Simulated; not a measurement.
Mg$_{12}$HCNO$_{12}$: single-point calculation (part 1 of 2)

- system: Mg$_{12}$HCNO$_{12}$ (slab, 27 atoms in the cell)
- method: DFT PBE, scalar-relativistic, plane waves, PAW, no spin polarisation

The structure derives from an entry of the Crystallography Open Database. It belongs to a series of runs on one base structure; here: the whole at its places in the relaxed adsorbed structure. Figures and captions count atoms from 1; the log counts them from 0 in places.

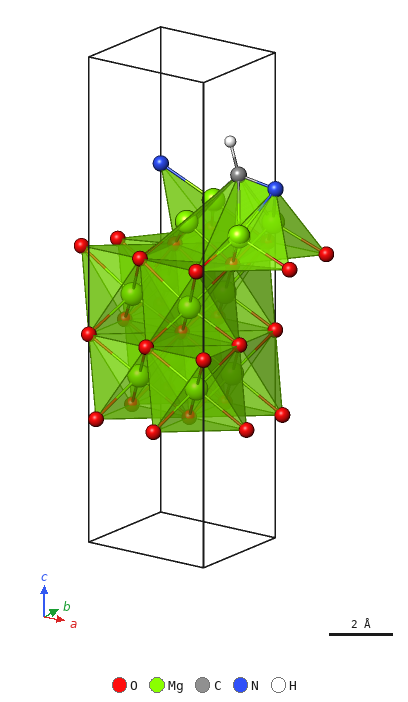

The structure (polyhedral view of the cell of the calculation, with the vacuum cut short, seen slightly off an axis; polyhedra are completed across the faces of the cell). An atom can appear more than once, as a periodic image.

Results in brief:

- outcome: converged
- electrons treated: 202
- free energy: −30558.8698 eV
- work function, top face: 3.80 eV
- work function, bottom face: 10.03 eV
- Fermi energy: −1.121 eV
- gap on the k-point mesh: none (metallic)
- work function (upper face): 3.80 eV
- largest force (length of the vector): 3.050 eV/Å
- hardware: 4 threads of Arm Neoverse V1, 24 GiB of memory available, shared host
- wall time: 20 s (CPU time 77 s)
- peak memory: 2 GiB

Input file:
```yaml
crystal:
  lattice:
    - [6.0158464379, 0.0, 0.0]
    - [-3.007923219, 5.2098758405, 0.0]
    - [0.0, 0.0, 24.1398975599]
  atoms:
    - { symbol: O, position: [0.1666666667, 0.3333333333, 0.331401572] }
    - { symbol: O, position: [0.1666666667, 0.8333333333, 0.331401572] }
    - { symbol: O, position: [0.6666666667, 0.3333333333, 0.331401572] }
    - { symbol: O, position: [0.6666666667, 0.8333333333, 0.331401572] }
    - { symbol: Mg, position: [0.3333333333, 0.1666666667, 0.3822708647] }
    - { symbol: Mg, position: [0.3333333333, 0.6666666667, 0.3822708647] }
    - { symbol: Mg, position: [0.8333333333, 0.1666666667, 0.3822708647] }
    - { symbol: Mg, position: [0.8333333333, 0.6666666667, 0.3822708647] }
    - { symbol: O, position: [0.5, 0.5, 0.4331401572] }
    - { symbol: O, position: [0.5, 0.0, 0.4331401572] }
    - { symbol: O, position: [0.0, 0.5, 0.4331401572] }
    - { symbol: O, position: [0.0, 0.0, 0.4331401572] }
    - { symbol: Mg, position: [0.6655694096, 0.3334547302, 0.4792442906] }
    - { symbol: Mg, position: [0.6655273945, 0.8321150242, 0.4792512544] }
    - { symbol: Mg, position: [0.1696024985, 0.3347284866, 0.4798726254] }
    - { symbol: Mg, position: [0.1653335602, 0.8327014162, 0.4782930448] }
    - { symbol: O, position: [0.8350868082, 0.6674659794, 0.5293313] }
    - { symbol: O, position: [0.8326246717, 0.1663438201, 0.539715247] }
    - { symbol: O, position: [0.3365511024, 0.6612308504, 0.539792352] }
    - { symbol: O, position: [0.3361823911, 0.1749856339, 0.5396656817] }
    - { symbol: Mg, position: [-0.0085786152, 0.5063424854, 0.5786481328] }
    - { symbol: Mg, position: [-0.008764684, -0.0150650608, 0.5786737299] }
    - { symbol: Mg, position: [0.5303592388, 0.5150961415, 0.5823317454] }
    - { symbol: Mg, position: [0.4708819634, -0.0145039243, 0.5906104127] }
    - { symbol: C, position: [-0.1248495905, 0.6887045889, 0.6501567884] }
    - { symbol: "N", position: [0.1208550371, 0.8099489911, 0.634597625] }
    - { symbol: H, position: [-0.1797892756, 0.6600770497, 0.6942889915] }
basis:
  ecutwfc: 420
kpoints:
  mp_grid: { grid: [3, 3, 1] }
hamiltonian:
  xc: pbe
scf:
  occupations: { method: gaussian, width: 0.05 }
output:
  forces: true
  eigenvalues: true
  write_density: true
  volumetric_format: npy
efield:
  axis: 3
  dipole_correction: true
  ramp_width: 0.04
```

Launch command:
```bash
dft run input.yaml --threads 4 --pin off --max-ram 10240MiB --backend cpu --events-out ev --progress --plain --runs-dir out
```

What the program printed:
```
Engine: dft, aarch64-unknown-linux-gnu
Pseudopotentials: kind: paw
Pseudopotential: O, paw, valence charge 6, recommended cutoff 420 eV (normal), O.paw
Pseudopotential: Mg, paw, valence charge 10, recommended cutoff 420 eV (normal), Mg.paw
Pseudopotential: C, paw, valence charge 4, recommended cutoff 420 eV (normal), C.paw
Pseudopotential: N, paw, valence charge 5, recommended cutoff 420 eV (normal), N.paw
Pseudopotential: H, paw, valence charge 1, recommended cutoff 420 eV (normal), H.paw
Functional definition: PBE
  parameter kappa = 0.804
  parameter beta = 0.06672455060314922
  exchange = pbe_x(kappa = kappa, mu = beta*pi^2/3)
  correlation = pbe_c(beta = beta)
Crystal: 27 atoms, lattice volume = 756.588 Å³
Basis set: ecut = 420 eV, 14715 PW (Γ), exchange–correlation on 90×90×324 points (8 copies of the dense FFT grid, shifted against one another)
Bands: 128, of which v1, the nominal top of the filled ones, is band 101 counted from 1 (100 counted from 0)
Symmetry: 1 space group operations
Space group: P1 (ITA 1), of the structure as read, at distance tolerance 9.1e-5 Å
k-points: 5 of 9 (time reversal used)
Non-local potential: O, projectors of the file, l = 0: 2, l = 1: 2, l = 2: 1
Non-local potential: Mg, projectors of the file, l = 0: 3, l = 1: 2, l = 2: 1
Non-local potential: C, projectors of the file, l = 0: 2, l = 1: 2, l = 2: 1
Non-local potential: N, projectors of the file, l = 0: 2, l = 1: 2, l = 2: 1
Non-local potential: H, projectors of the file, l = 0: 2, l = 1: 1
PAW form: soft (Blöchl's): semilocal exchange-correlation on the pseudo side does not see the compensation charge
PAW one-centre angular grid: O, 110 points (default); XC on 64 Gauss nodes
PAW one-centre angular grid: Mg, 110 points (default); XC on 64 Gauss nodes
PAW one-centre angular grid: C, 110 points (default); XC on 64 Gauss nodes
PAW one-centre angular grid: N, 110 points (default); XC on 64 Gauss nodes
PAW one-centre angular grid: H, 110 points (default); XC on 64 Gauss nodes
Initial density: superposition of atomic densities (neutral atoms: chi_scale 0, normalization atom), corrected by the library's trained network
Initial wavefunctions: pseudopotential atomic-orbital guess
Functional: x = pbe(κ = 0.804, μ = 0.2195149727645171), c = pbe(β = 0.06672455060314922)
SCF iter   1: F=—  HF=-30560.551656 eV  |F-HF|=—  |Δ(HF+E_count)|=         —  Δρ=2.38e-2  dr2=4.80e1  ethr=1.77e-3  p=0.761 e·Å  D=1.82e-1 V/Å  ΔV_dip=-4.39 eV  dr2_dipole=2.20e1  V_vac-E_F(+/−)=5.20/9.60 eV  ⟨swp⟩=9.6  Hψ=3326  notcnv=0  defer=80
efield: sawtooth ramp at fractional position 0.9928 (placed from the atoms, in the widest stretch of the axis that holds none; the zero of the levels goes with the place), width 0.0400; the density the first Hamiltonian is built on has a dipole p = 0.761 e·Å; the dipole correction subtracts the counter field D = 1.82e-1 V/Å, which shifts the + side's vacuum level by -4.39 eV against the − side's; the planar-averaged density in the ramp window peaks in size at 2.2e-5 e/Å³
preconditioner: auto → LDOS  [insulator: Δε(μ)=0.065 eV  Ē_g=13.144 eV  σ=0.050 eV  W_gap=0.64  n_scr=136 (ndim 8)  ℏωp=13.9 eV  f_vac=0.596  D(μ)=13.88/eV (n_scr^D=80)  ε∞_Penn≈2.1  β→1.0]
SCF iter   2: F=—  HF=-30558.817968 eV  |F-HF|=—  |Δ(HF+E_count)|=    1.73e0  Δρ=1.03e-2  dr2=8.14e-1  ethr=1.77e-3  p=1.007 e·Å  D=2.41e-1 V/Å  ΔV_dip=-5.81 eV  dr2_dipole=9.62e-2  V_vac-E_F(+/−)=4.21/10.03 eV  ⟨swp⟩=2.6  Hψ=1004  notcnv=0  defer=101
SCF iter   3: F=—  HF=-30558.853815 eV  |F-HF|=—  |Δ(HF+E_count)|=   3.58e-2  Δρ=3.65e-3  dr2=2.17e-1  ethr=4.03e-4  p=1.044 e·Å  D=2.50e-1 V/Å  ΔV_dip=-6.03 eV  dr2_dipole=2.89e-2  V_vac-E_F(+/−)=4.02/10.04 eV  ⟨swp⟩=2.6  Hψ=801  notcnv=0  defer=101
SCF iter   4: F=—  HF=-30558.895539 eV  |F-HF|=—  |Δ(HF+E_count)|=   4.17e-2  Δρ=3.60e-3  dr2=2.04e-1  ethr=1.07e-4  p=1.108 e·Å  D=2.65e-1 V/Å  ΔV_dip=-6.40 eV  dr2_dipole=5.42e-2  V_vac-E_F(+/−)=3.64/10.04 eV  ⟨swp⟩=3.2  Hψ=1148  notcnv=0  defer=100
SCF iter   5: F=—  HF=-30558.871082 eV  |F-HF|=—  |Δ(HF+E_count)|=   2.45e-2  Δρ=1.36e-3  dr2=1.84e-2  ethr=1.01e-4  p=1.078 e·Å  D=2.58e-1 V/Å  ΔV_dip=-6.22 eV  dr2_dipole=2.36e-3  V_vac-E_F(+/−)=3.81/10.03 eV  ⟨swp⟩=2.2  Hψ=828  notcnv=0  defer=100
SCF iter   6: F=—  HF=-30558.869164 eV  |F-HF|=—  |Δ(HF+E_count)|=   1.92e-3  Δρ=3.17e-4  dr2=8.05e-4  ethr=9.10e-6  p=1.079 e·Å  D=2.58e-1 V/Å  ΔV_dip=-6.23 eV  dr2_dipole=6.36e-5  V_vac-E_F(+/−)=3.80/10.03 eV  ⟨swp⟩=3.0  Hψ=1037  notcnv=0  defer=100
SCF iter   7: F=—  HF=-30558.869350 eV  |F-HF|=—  |Δ(HF+E_count)|=   1.86e-4  Δρ=1.26e-4  dr2=2.66e-4  ethr=3.99e-7  p=1.080 e·Å  D=2.58e-1 V/Å  ΔV_dip=-6.24 eV  dr2_dipole=7.43e-5  V_vac-E_F(+/−)=3.79/10.03 eV  ⟨swp⟩=3.0  Hψ=927  notcnv=0  defer=100
SCF iter   8: F=—  HF=-30558.869387 eV  |F-HF|=—  |Δ(HF+E_count)|=   3.70e-5  Δρ=6.71e-5  dr2=7.46e-5  ethr=1.32e-7  p=1.079 e·Å  D=2.58e-1 V/Å  ΔV_dip=-6.23 eV  dr2_dipole=8.60e-6  V_vac-E_F(+/−)=3.80/10.03 eV  ⟨swp⟩=2.0  Hψ=734  notcnv=0  defer=100
SCF iter   9: F=—  HF=-30558.869791 eV  |F-HF|=—  |Δ(HF+E_count)|=   4.04e-4  Δρ=4.46e-5  dr2=2.49e-5  ethr=3.69e-8  p=1.079 e·Å  D=2.58e-1 V/Å  ΔV_dip=-6.23 eV  dr2_dipole=4.01e-6  V_vac-E_F(+/−)=3.80/10.03 eV  ⟨swp⟩=2.0  Hψ=675  notcnv=0  defer=100
SCF iter  10: F=—  HF=-30558.869799 eV  |F-HF|=—  |Δ(HF+E_count)|=   8.04e-6  Δρ=2.73e-5  dr2=1.14e-5  ethr=1.23e-8  p=1.079 e·Å  D=2.58e-1 V/Å  ΔV_dip=-6.23 eV  dr2_dipole=2.51e-6  V_vac-E_F(+/−)=3.80/10.03 eV  ⟨swp⟩=2.0  Hψ=761  notcnv=0  defer=100
SCF iter  11: F=—  HF=-30558.869803 eV  |F-HF|=—  |Δ(HF+E_count)|=   4.17e-6  Δρ=1.53e-5  dr2=2.02e-6  ethr=5.67e-9  p=1.079 e·Å  D=2.58e-1 V/Å  ΔV_dip=-6.23 eV  dr2_dipole=5.96e-9  V_vac-E_F(+/−)=3.80/10.03 eV  ⟨swp⟩=2.0  Hψ=711  notcnv=0  defer=100
SCF iter  12: F=—  HF=-30558.869805 eV  |F-HF|=—  |Δ(HF+E_count)|=   2.01e-6  Δρ=5.27e-6  dr2=5.51e-7  ethr=1.00e-9  p=1.079 e·Å  D=2.58e-1 V/Å  ΔV_dip=-6.23 eV  dr2_dipole=1.53e-7  V_vac-E_F(+/−)=3.80/10.03 eV  ⟨swp⟩=2.8  Hψ=891  notcnv=0  defer=100
SCF iter  13: F=-30558.869806 eV  HF=-30558.869806 eV  |F-HF|=3.06e-7  |Δ(HF+E_count)|=   4.42e-7  Δρ=2.39e-6  dr2=6.58e-8  ethr=4.95e-11  p=1.079 e·Å  D=2.58e-1 V/Å  ΔV_dip=-6.23 eV  dr2_dipole=3.37e-9  V_vac-E_F(+/−)=3.80/10.03 eV  ⟨swp⟩=23.0  Hψ=4348  notcnv=0
SCF 1 converged in 13 iterations: F = -30558.869806 eV  dr2 = 6.58e-8
  greatest PAW one-centre occupation: 1.000 electrons in one spin orbital (limit 2), on the Mg atom at site 20 (counted from 0), in its partial waves of l = 0
```

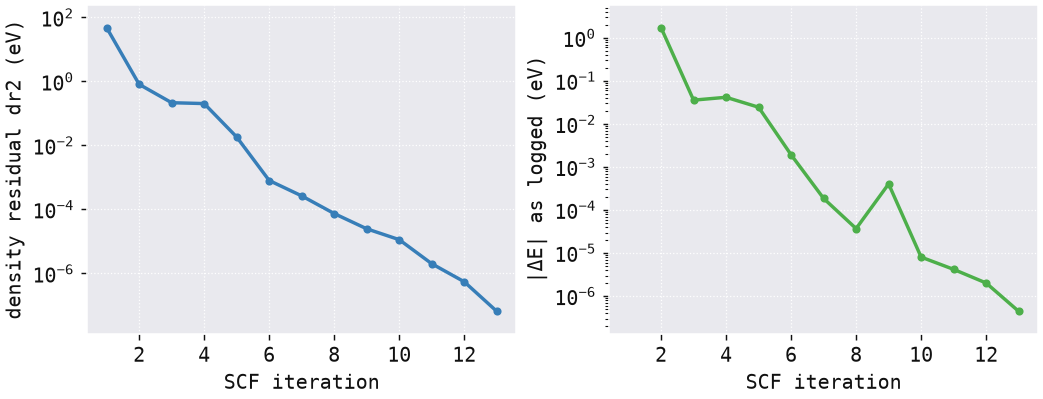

Convergence of the self-consistent field: density residual dr2 and size of the energy change against the SCF iteration. The residual falls at every step.

```
SCF converged after 13 iterations
Free energy (F): -30558.869806 eV
Harris-Foulkes:  -30558.869806 eV  (|F-HF|=3.06e-7)
Internal energy: -30558.848058 eV  (E = F + TS)
E sigma→0 (E₀):  -30558.858932 eV
Entropy (-TS):   -0.021748 eV (-0.805 meV/atom)
Fermi energy:    -1.120671 eV
Dipole field:    D = 0.258018 V/Å  (p = 1.078818 e·Å, saw-weighted, corrected)
Work function:   Φ+ = 3.7997 eV   Φ− = 10.0283 eV
Levels:          The Fermi level and band energies are counted from a zero that moves with the ramp; work functions are not
--- Per-component energies (eV) ---
  E_band       = -5782.411733
  E_kinetic    = 3262.800703
  E_local      = -237342.997904  (includes V_loc(G=0)·N_el)
  E_nonlocal   = 1791.549105
  E_hartree    = 114484.972960
  E_xc         = -1362.334819
  E_vxc        = -1741.621809  (∫ρ·V_xc dr)
  E_paw        = -5622.884944  (= ΣΔE_a)
  E_vpaw       = -773.022598  (= ΣTr[D̂ρ^β])
  E_aug_tail   = 0.027745  (compensation charges beyond the density's cutoff)
  E_efield     = 0.139177  (sawtooth field / dipole correction)
  E_vefield    = 50.895917  (∫n·V_field dr)
  E_ewald      = 94229.879920
  E_smearing   = -0.021748  (= −TS)
  E_closure    = -0.000000  (closes the sum)
  Σ components = -30558.869806   (vs F -30558.869806, Δ=0.00e0)
--- Forces (eV/Å), atoms counted from 1 ---
  atom   1  O     -0.00188810    -0.00115244     1.50638134
  atom   2  O      0.00443603     0.00275049     1.59598368
  atom   3  O      0.00352232    -0.00781296     1.58163284
  atom   4  O     -0.00494148     0.00699629     1.58137742
  atom   5  Mg    -0.06442591     0.06477660    -3.04819080
  atom   6  Mg     0.02373348    -0.08846065    -3.04747694
  atom   7  Mg     0.07113764     0.04082130    -2.99547304
  atom   8  Mg    -0.03201366    -0.01812878    -3.01738466
  atom   9  O     -0.17389033    -0.09814948     1.33469894
  atom  10  O     -0.02671949    -0.01767619     1.65327050
  atom  11  O      0.21388856    -0.13276635     1.43324590
  atom  12  O     -0.01236452     0.24822991     1.42927659
  atom  13  Mg     0.00041062    -0.00563079    -0.00781955
  atom  14  Mg    -0.00030925     0.00298910    -0.00847260
  atom  15  Mg     0.00051664     0.00006948    -0.00294341
  atom  16  Mg     0.00065616     0.00334062    -0.00632078
  atom  17  O      0.00513753     0.00295851    -0.00501514
  atom  18  O     -0.00044745    -0.00198750     0.00278563
  atom  19  O     -0.00879391     0.00408178    -0.00086405
  atom  20  O      0.00185404    -0.00472599     0.00351510
  atom  21  Mg     0.00417043    -0.01191541     0.00129043
  atom  22  Mg     0.00185305     0.00960180    -0.00019486
  atom  23  Mg    -0.00698956    -0.00884923     0.00176491
  atom  24  Mg    -0.00445856     0.00169855    -0.00324756
  atom  25  C     -0.01532568    -0.01681295     0.00264672
  atom  26  N      0.02150219     0.02249533     0.00759423
  atom  27  H     -0.00030530     0.00322919     0.00792380
  max |Σ_I F_I| component: 5.45e-5 eV/Å
--- Band table (eV; the first three rows and the last of 5) ---
```
